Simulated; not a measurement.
# Single-point calculation of AlAs

System: AlAs (slab, 16 atoms in the cell).
Method: DFT PBE+D3(BJ), scalar-relativistic, plane waves, PAW, no spin polarisation.

The structure derives from an entry of the Crystallography Open Database. It belongs to a series of runs on one base structure; here: the slab at its places in the relaxed adsorbed structure. Figures and captions count atoms from 1; the log counts them from 0 in places.

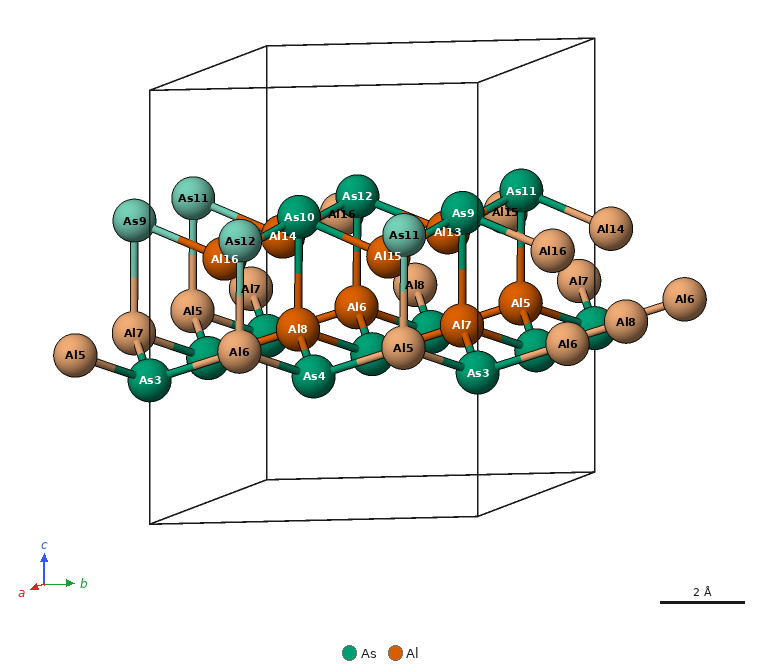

Figure 1. The structure (ball-and-stick view of the cell of the calculation, with the vacuum cut short, seen slightly off an axis; neighbours outside the cell are drawn fainter; atoms are numbered from 1 in the order of the input).

Key numbers:

```csv
quantity,value
outcome,converged
electrons treated,144
free energy,−43154.2990 eV
"vacuum level above the Fermi level, top face",4.91 eV
"vacuum level above the Fermi level, bottom face",5.50 eV
Fermi energy,−2.056 eV
gap on the k-point mesh,0.58 eV
vacuum level above the Fermi level (upper face),4.91 eV
largest force (length of the vector),0.129 eV/Å
hardware,"4 threads of Arm Neoverse V2, 24 GiB of memory available, shared host"
wall time,7.9 s (CPU time 29 s)
peak memory,2.6 GiB
```

Input file:
```yaml
crystal:
  lattice:
    - [8.0103882437, 0.0, 0.0]
    - [-4.0051941218, 6.9371997132, 0.0]
    - [0.0, 0.0, 24.489184133]
  atoms:
    - { symbol: As, position: [0.5, 0.0, 0.3266748274] }
    - { symbol: As, position: [0.5, 0.5, 0.3266748274] }
    - { symbol: As, position: [0.0, 0.0, 0.3266748274] }
    - { symbol: As, position: [0.0, 0.5, 0.3266748274] }
    - { symbol: Al, position: [0.1666666667, 0.8333333333, 0.3600592318] }
    - { symbol: Al, position: [0.1666666667, 0.3333333333, 0.3600592318] }
    - { symbol: Al, position: [0.6666666667, 0.8333333333, 0.3600592318] }
    - { symbol: Al, position: [0.6666666667, 0.3333333333, 0.3600592318] }
    - { symbol: As, position: [0.6694584724, 0.8359081149, 0.4720359249] }
    - { symbol: As, position: [0.6686282871, 0.337158686, 0.4718799022] }
    - { symbol: As, position: [0.166758594, 0.8356923877, 0.4720271274] }
    - { symbol: As, position: [0.168494942, 0.3366840167, 0.4702399467] }
    - { symbol: Al, position: [0.33611863, 0.6717340539, 0.4393766761] }
    - { symbol: Al, position: [0.3357300707, 0.169123985, 0.438981313] }
    - { symbol: Al, position: [0.8345768432, 0.6689796867, 0.4373172943] }
    - { symbol: Al, position: [0.8336345037, 0.1692592077, 0.4390806766] }
basis:
  ecutwfc: 420
kpoints:
  mp_grid: { grid: [2, 2, 1] }
hamiltonian:
  xc: pbe
  dispersion: d3bj
scf:
  occupations: { method: gaussian, width: 0.05 }
output:
  forces: true
  eigenvalues: true
  write_density: true
  volumetric_format: npy
efield:
  axis: 3
  dipole_correction: true
  ramp_width: 0.04
```

Launch command:
```bash
dft run input.yaml --threads 4 --pin off --max-ram 10240MiB --backend cpu --events-out ev --progress --plain --runs-dir out
```

The program's output:
```
Engine: dft, aarch64-unknown-linux-gnu
Pseudopotentials: kind: paw
Pseudopotential: As, paw, valence charge 15, recommended cutoff 420 eV (normal), As.paw
Pseudopotential: Al, paw, valence charge 3, recommended cutoff 420 eV (normal), Al.paw
Functional definition: PBE
  parameter kappa = 0.804
  parameter beta = 0.06672455060314922
  exchange = pbe_x(kappa = kappa, mu = beta*pi^2/3)
  correlation = pbe_c(beta = beta)
Crystal: 16 atoms, lattice volume = 1360.856 Å³
Basis set: ecut = 420 eV, 26643 PW (Γ), exchange–correlation on 108×108×360 points (8 copies of the dense FFT grid, shifted against one another)
Bands: 88, of which v1, the nominal top of the filled ones, is band 72 counted from 1 (71 counted from 0)
Symmetry: 1 space group operations
Space group: P1 (ITA 1), of the structure as read, at distance tolerance 1.1e-4 Å
k-points: 4
Non-local potential: As, projectors of the file, l = 0: 2, l = 1: 2, l = 2: 3, l = 3: 1
Non-local potential: Al, projectors of the file, l = 0: 2, l = 1: 2, l = 2: 1
PAW form: soft (Blöchl's): semilocal exchange-correlation on the pseudo side does not see the compensation charge
PAW one-centre angular grid: As, 590 points (default); XC on 64 Gauss nodes
PAW one-centre angular grid: Al, 110 points (default); XC on 64 Gauss nodes
Initial density: superposition of atomic densities (neutral atoms: chi_scale 0, normalization atom), corrected by the library's trained network
Initial wavefunctions: pseudopotential atomic-orbital guess
Functional: x = pbe(κ = 0.804, μ = 0.2195149727645171), c = pbe(β = 0.06672455060314922)
SCF iter   1: F=—  HF=-43154.307112 eV  |F-HF|=—  |Δ(HF+E_count)|=         —  Δρ=1.00e-3  dr2=6.90e-2  ethr=1.77e-3  p=0.171 e·Å  D=2.27e-2 V/Å  ΔV_dip=-0.56 eV  dr2_dipole=1.07e-2  V_vac-E_F(+/−)=4.94/5.50 eV  ⟨swp⟩=8.0  Hψ=1513  notcnv=0  defer=8
efield: sawtooth ramp at fractional position 0.8794 (placed from the atoms, in the widest stretch of the axis that holds none; the zero of the levels goes with the place), width 0.0400; the density the first Hamiltonian is built on has a dipole p = 0.171 e·Å; the dipole correction subtracts the counter field D = 2.27e-2 V/Å, which shifts the + side's vacuum level by -0.56 eV against the − side's; the planar-averaged density in the ramp window peaks in size at 8.3e-7 e/Å³
preconditioner: auto → Resta (q_TF=auto, 1.876 Å⁻¹)  ε∞=2.1  [insulator: Δε(μ)=0.633 eV  Ē_g=7.732 eV  σ=0.050 eV  W_gap=1.00  n_scr=164 (ndim 8)  ℏωp=8.1 eV  f_vac=0.697  D(μ)=0.00/eV (n_scr^D=0)  ε∞_Penn≈2.1  vacuum switching on, ρ_ref=4.3e-3 e/Å³]
SCF iter   2: F=—  HF=-43154.315014 eV  |F-HF|=—  |Δ(HF+E_count)|=   7.90e-3  Δρ=1.07e-3  dr2=1.53e-1  ethr=4.79e-5  p=0.264 e·Å  D=3.51e-2 V/Å  ΔV_dip=-0.86 eV  dr2_dipole=4.37e-2  V_vac-E_F(+/−)=4.73/5.59 eV  ⟨swp⟩=2.8  Hψ=541  notcnv=0  defer=48
SCF iter   3: F=—  HF=-43154.298680 eV  |F-HF|=—  |Δ(HF+E_count)|=   1.63e-2  Δρ=3.94e-4  dr2=9.15e-3  ethr=4.79e-5  p=0.176 e·Å  D=2.34e-2 V/Å  ΔV_dip=-0.57 eV  dr2_dipole=1.53e-3  V_vac-E_F(+/−)=4.91/5.49 eV  ⟨swp⟩=2.0  Hψ=376  notcnv=0  defer=48
SCF iter   4: F=—  HF=-43154.299007 eV  |F-HF|=—  |Δ(HF+E_count)|=   3.27e-4  Δρ=1.09e-4  dr2=3.08e-4  ethr=6.36e-6  p=0.180 e·Å  D=2.40e-2 V/Å  ΔV_dip=-0.59 eV  dr2_dipole=3.48e-5  V_vac-E_F(+/−)=4.91/5.50 eV  ⟨swp⟩=2.0  Hψ=412  notcnv=0  defer=48
SCF iter   5: F=—  HF=-43154.299128 eV  |F-HF|=—  |Δ(HF+E_count)|=   1.20e-4  Δρ=3.30e-5  dr2=3.10e-5  ethr=2.14e-7  p=0.181 e·Å  D=2.40e-2 V/Å  ΔV_dip=-0.59 eV  dr2_dipole=2.90e-6  V_vac-E_F(+/−)=4.91/5.50 eV  ⟨swp⟩=2.2  Hψ=469  notcnv=0  defer=48
SCF iter   6: F=—  HF=-43154.299023 eV  |F-HF|=—  |Δ(HF+E_count)|=   1.04e-4  Δρ=9.58e-6  dr2=3.21e-6  ethr=2.15e-8  p=0.181 e·Å  D=2.41e-2 V/Å  ΔV_dip=-0.59 eV  dr2_dipole=2.18e-8  V_vac-E_F(+/−)=4.91/5.50 eV  ⟨swp⟩=2.0  Hψ=462  notcnv=0  defer=48
SCF iter   7: F=—  HF=-43154.299024 eV  |F-HF|=—  |Δ(HF+E_count)|=   1.08e-7  Δρ=4.03e-6  dr2=3.65e-7  ethr=2.23e-9  p=0.181 e·Å  D=2.41e-2 V/Å  ΔV_dip=-0.59 eV  dr2_dipole=1.41e-8  V_vac-E_F(+/−)=4.91/5.50 eV  ⟨swp⟩=2.0  Hψ=417  notcnv=0  defer=48
SCF iter   8: F=-43154.299024 eV  HF=-43154.299024 eV  |F-HF|=4.58e-10  |Δ(HF+E_count)|=   3.96e-7  Δρ=1.28e-6  dr2=6.41e-8  ethr=6.94e-11  p=0.181 e·Å  D=2.41e-2 V/Å  ΔV_dip=-0.59 eV  dr2_dipole=2.66e-9  V_vac-E_F(+/−)=4.91/5.50 eV  ⟨swp⟩=15.8  Hψ=1846  notcnv=0
SCF 1 converged in 8 iterations: F = -43154.299024 eV  dr2 = 6.41e-8
  greatest PAW one-centre occupation: 0.999 electrons in one spin orbital (limit 2), on the As atom at site 0 (counted from 0), in its partial waves of l = 2
```

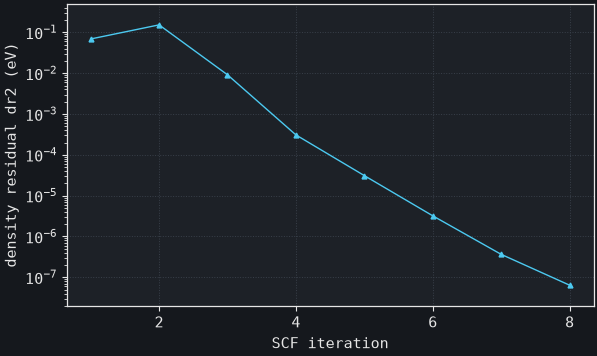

Figure 2. Convergence of the self-consistent field: density residual dr2 against the SCF iteration. The residual comes down, with one marked jump up, by a factor of about 2, at step 2.

```
SCF converged after 8 iterations
Free energy (F): -43154.299024 eV
Harris-Foulkes:  -43154.299024 eV  (|F-HF|=4.58e-10)
Internal energy: -43154.299024 eV  (E = F + TS)
E sigma→0 (E₀):  -43154.299024 eV
Fermi energy:    -2.055532 eV
Dipole field:    D = 0.024098 V/Å  (p = 0.181227 e·Å, saw-weighted, corrected)
Work function:   Φ+ = 4.9124 eV   Φ− = 5.5025 eV
Levels:          The Fermi level and band energies are counted from a zero that moves with the ramp; work functions are not
--- Per-component energies (eV) ---
  E_band       = -3368.390649
  E_kinetic    = 1004.505846
  E_local      = -95550.908175  (includes V_loc(G=0)·N_el)
  E_nonlocal   = -5284.109723
  E_hartree    = 47746.729633
  E_xc         = -947.499090
  E_vxc        = -859.839680  (∫ρ·V_xc dr)
  E_paw        = -18419.280245  (= ΣΔE_a)
  E_vpaw       = 1828.466577  (= ΣTr[D̂ρ^β])
  E_aug_tail   = 0.000048  (compensation charges beyond the density's cutoff)
  E_efield     = 0.002184  (sawtooth field / dipole correction)
  E_vefield    = 0.021459  (∫n·V_field dr)
  E_ewald      = 28299.881093
  E_disp       = -3.620595  (pairwise vdW)
  E_smearing   = -0.000000  (= −TS)
  E_closure    = -0.000000  (closes the sum)
  Σ components = -43154.299024   (vs F -43154.299024, Δ=0.00e0)
--- Forces (eV/Å), atoms counted from 1 ---
  atom   1  As    -0.00128975    -0.01433250    -0.06644186
  atom   2  As     0.03154975    -0.00124986    -0.08499272
  atom   3  As     0.00044058    -0.04481817    -0.08334753
  atom   4  As    -0.03339195    -0.00156645    -0.08685173
  atom   5  Al     0.00076471     0.01469416     0.05960052
  atom   6  Al    -0.00106806     0.02337554     0.06895566
  atom   7  Al     0.00191116     0.01825495     0.05916327
  atom   8  Al     0.00228727     0.01738644     0.04177195
  atom   9  As    -0.00389040    -0.00201602    -0.00490754
  atom  10  As    -0.00372836    -0.00369821     0.02475213
  atom  11  As    -0.00336968     0.00578711    -0.00858147
  atom  12  As     0.00126753    -0.01275924     0.12804497
  atom  13  Al    -0.00118568     0.01646620    -0.01730343
  atom  14  Al    -0.00625037    -0.02510098    -0.01402110
  atom  15  Al     0.00652220     0.02844393     0.00341157
  atom  16  Al     0.00942545    -0.01886313    -0.01937191
  max |Σ_I F_I| component: 1.19e-4 eV/Å
--- Band table (eV) ---
  k-point 0: bands = ["-36.9290", "-36.9264", "-36.9244", "-36.9231", "-36.9223", "-36.9218", "-36.9201", "-36.9192", "-36.9180", "-36.9172", "-36.9165", "-36.9154", "-36.9094", "-36.9083", "-36.9065", "-36.9063", "-36.9052", "-36.9046", "-36.9040", "-36.9032", "-36.4621", "-36.4588", "-36.4587", "-36.4454", "-36.4448", "-36.4396", "-36.4390", "-36.4384", "-36.4380", "-36.4373", "-36.4362", "-36.4342", "-36.4339", "-36.4320", "-36.4252", "-36.4246", "-36.4229", "-36.4217", "-36.4210", "-36.4194", "-14.0240", "-12.8450", "-12.7290", "-12.7079", "-12.6950", "-11.9220", "-11.9096", "-11.9053", "-8.1557", "-8.1360", "-8.1299", "-7.2513", "-7.2448", "-7.2203", "-6.8192", "-4.5254", "-4.5239", "-4.5046", "-4.4006", "-4.3829", "-4.3676", "-3.2950", "-3.2935", "-3.2918", "-3.1773", "-3.1638", "-3.1458", "-3.1410", "-3.1154", "-2.9119", "-2.3578", "-2.3442", "-1.7671", "-1.7312", "-1.7297", "-0.7240", "0.0157", "0.2754", "0.3017", "0.3209", "0.8492", "0.8499", "0.9098", "1.3841", "1.4304", "1.7998", "2.0244", "2.0366"]
  k-point 1: bands = ["-36.9290", "-36.9264", "-36.9243", "-36.9231", "-36.9223", "-36.9218", "-36.9201", "-36.9192", "-36.9180", "-36.9172", "-36.9166", "-36.9154", "-36.9094", "-36.9082", "-36.9065", "-36.9062", "-36.9053", "-36.9045", "-36.9042", "-36.9033", "-36.4621", "-36.4588", "-36.4587", "-36.4453", "-36.4447", "-36.4394", "-36.4391", "-36.4383", "-36.4380", "-36.4374", "-36.4362", "-36.4340", "-36.4340", "-36.4321", "-36.4249", "-36.4248", "-36.4229", "-36.4216", "-36.4210", "-36.4195", "-13.5142", "-13.4886", "-12.7675", "-12.7389", "-12.4255", "-12.4173", "-11.9043", "-11.8957", "-7.6578", "-7.6492", "-7.0390", "-7.0340", "-6.8306", "-6.7863", "-5.9443", "-5.9255", "-5.5686", "-5.5619", "-4.7841", "-4.7696", "-4.5290", "-4.5180", "-4.2370", "-4.2346", "-3.9974", "-3.9710", "-2.8516", "-2.8470", "-2.6626", "-2.6413", "-2.5778", "-2.5772", "-0.8665", "-0.8606", "-0.8072", "-0.7957", "0.7327", "0.7423", "1.1645", "1.1917", "1.2654", "1.3378", "2.2129", "2.2415", "2.5368", "2.5687", "2.5888", "2.6283"]
  k-point 2: bands = ["-36.9290", "-36.9263", "-36.9244", "-36.9231", "-36.9222", "-36.9218", "-36.9200", "-36.9192", "-36.9180", "-36.9172", "-36.9166", "-36.9154", "-36.9094", "-36.9083", "-36.9063", "-36.9063", "-36.9052", "-36.9047", "-36.9042", "-36.9032", "-36.4621", "-36.4588", "-36.4587", "-36.4453", "-36.4447", "-36.4394", "-36.4391", "-36.4383", "-36.4380", "-36.4373", "-36.4362", "-36.4340", "-36.4340", "-36.4321", "-36.4249", "-36.4248", "-36.4229", "-36.4215", "-36.4211", "-36.4194", "-13.5063", "-13.4958", "-12.7602", "-12.7485", "-12.4273", "-12.4174", "-11.9019", "-11.8935", "-7.6650", "-7.6598", "-7.0359", "-7.0294", "-6.8197", "-6.7692", "-5.9630", "-5.9487", "-5.5559", "-5.5536", "-4.7866", "-4.7706", "-4.5206", "-4.5090", "-4.2488", "-4.2403", "-3.9849", "-3.9757", "-2.8552", "-2.8497", "-2.6674", "-2.6449", "-2.5639", "-2.5615", "-0.8819", "-0.8664", "-0.8153", "-0.8090", "0.7402", "0.7444", "1.1452", "1.1698", "1.2851", "1.3500", "2.2373", "2.2626", "2.5205", "2.5696", "2.5967", "2.6663"]
  k-point 3: bands = ["-36.9290", "-36.9264", "-36.9243", "-36.9231", "-36.9222", "-36.9218", "-36.9201", "-36.9192", "-36.9180", "-36.9172", "-36.9166", "-36.9154", "-36.9094", "-36.9082", "-36.9064", "-36.9063", "-36.9053", "-36.9044", "-36.9043", "-36.9033", "-36.4621", "-36.4588", "-36.4587", "-36.4453", "-36.4447", "-36.4396", "-36.4390", "-36.4383", "-36.4379", "-36.4374", "-36.4362", "-36.4341", "-36.4339", "-36.4321", "-36.4251", "-36.4246", "-36.4229", "-36.4217", "-36.4208", "-36.4195", "-13.5076", "-13.4945", "-12.7617", "-12.7471", "-12.4263", "-12.4183", "-11.9014", "-11.8942", "-7.6648", "-7.6580", "-7.0360", "-7.0296", "-6.8214", "-6.7694", "-5.9636", "-5.9464", "-5.5579", "-5.5537", "-4.7868", "-4.7702", "-4.5218", "-4.5092", "-4.2478", "-4.2402", "-3.9867", "-3.9735", "-2.8539", "-2.8504", "-2.6663", "-2.6457", "-2.5649", "-2.5620", "-0.8800", "-0.8662", "-0.8143", "-0.8092", "0.7380", "0.7468", "1.1477", "1.1696", "1.2843", "1.3487", "2.2362", "2.2613", "2.5222", "2.5694", "2.5938", "2.6662"]
```

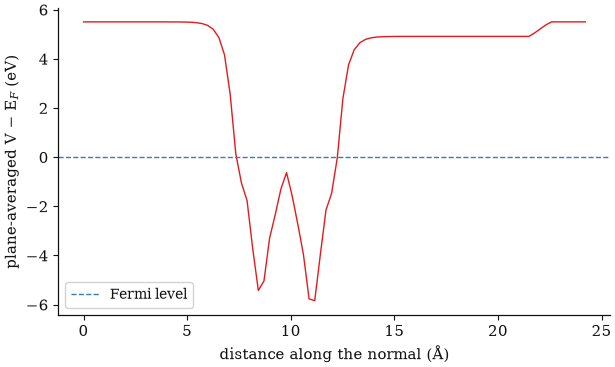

Figure 3. Plane average of the electrostatic potential energy of an electron across the cell, from the Fermi level. The vacuum level lies 4.91 eV above the Fermi level on the upper side and 5.50 eV on the lower.

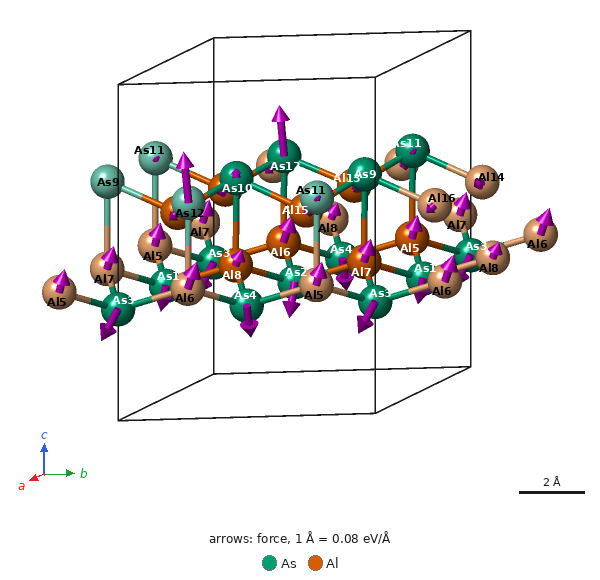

Figure 4. Forces on the atoms as pink arrows (ball-and-stick view of the cell of the calculation, with the vacuum cut short, seen slightly off an axis; neighbours outside the cell are drawn fainter; atoms are numbered from 1 in the order of the input); the smallest are left out. The largest act on As12 (0.13 eV/Å); As2, As3, As4 (0.09 eV/Å); Al6 (0.07 eV/Å); As1 (0.07 eV/Å), among others. The geometry is not a stationary point of this energy.

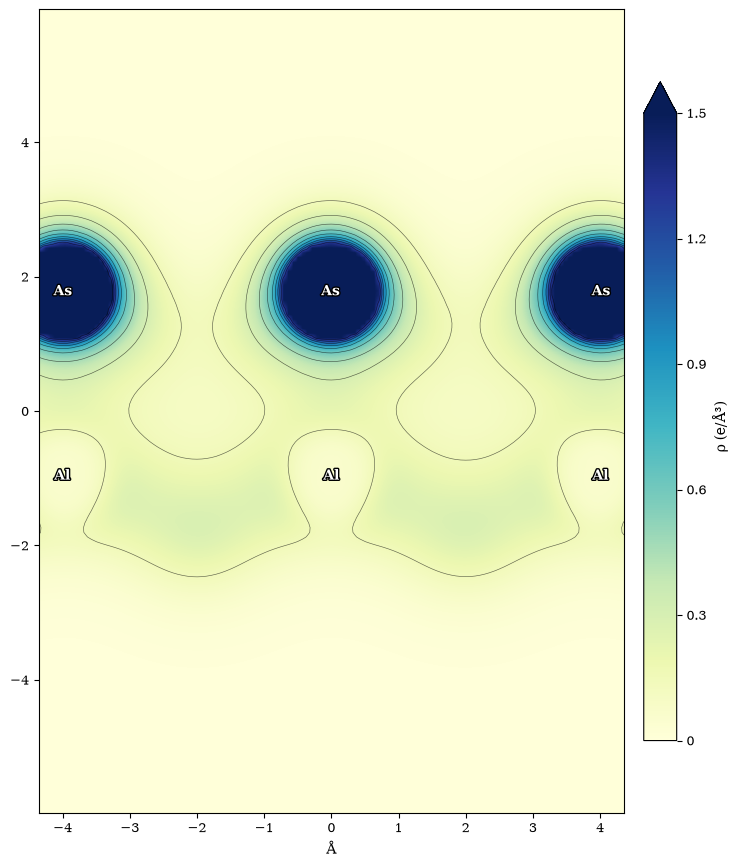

Figure 5. Valence electron density on the (010) plane of the calculation cell, a cut from vacuum to vacuum. The section cuts through Al and As sites. Al–As (2.74 Å): ρ is about 0.28 e/Å³ halfway. The density dies away to nearly zero in the vacuum. In a PAW calculation such maps are meaningful between the atoms, not at the nuclei.
